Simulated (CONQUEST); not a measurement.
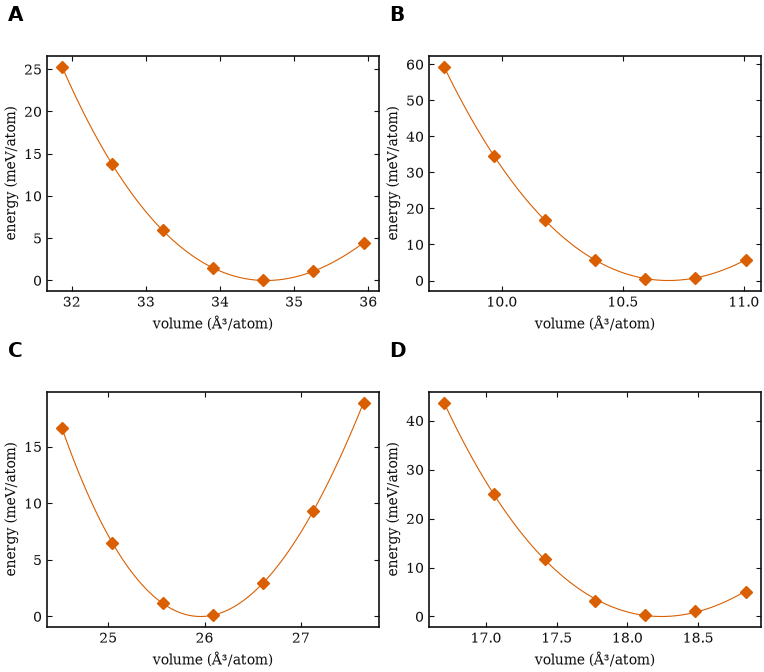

Each panel shows the energy against volume for one of these solids: AgI, F-43m (No. 216); BPO₄, I-4 (No. 82); PbS, Fm-3m (No. 225); SnO, P4/nmm (No. 129).

Computed with CONQUEST 1.3: DFT in numerical atomic orbitals with pseudopotentials, no spin polarisation; energies at scaled volumes of the given cell, shape and fractions fixed, counted from the fit's minimum, third-order Birch-Murnaghan fit. Level: PBEsol.

Match the panels to the solids.

Answer. A is AgI (energy from 0.00 meV/atom to 25.29 meV/atom, V0 34.62 Å³/atom, B0 31 GPa); B is BPO₄ (energy from 0.56 meV/atom to 59.39 meV/atom, V0 10.69 Å³/atom, B0 202 GPa); C is PbS (energy from 0.13 meV/atom to 18.89 meV/atom, V0 25.96 Å³/atom, B0 60.9 GPa); D is SnO (energy from 0.28 meV/atom to 43.56 meV/atom, V0 18.24 Å³/atom, B0 91.1 GPa).

For BPO₄, limits of the calculation: the atomic fractions, and in a volume scan the shape, are frozen while scaling, which makes layered, chain and framework solids too stiff.

For PbS, limits of the calculation: spin-orbit coupling left out, heavy elements.

For SnO, limits of the calculation: the atomic fractions, and in a volume scan the shape, are frozen while scaling, which makes layered, chain and framework solids too stiff.

Run times: 4 timed runs behind this (PBEsol equation of state) took 5.3 to 23 min of wall time each, on one thread of various AMD EPYC and Intel Xeon processors. The hosts were shared with other jobs, which can slow a run.
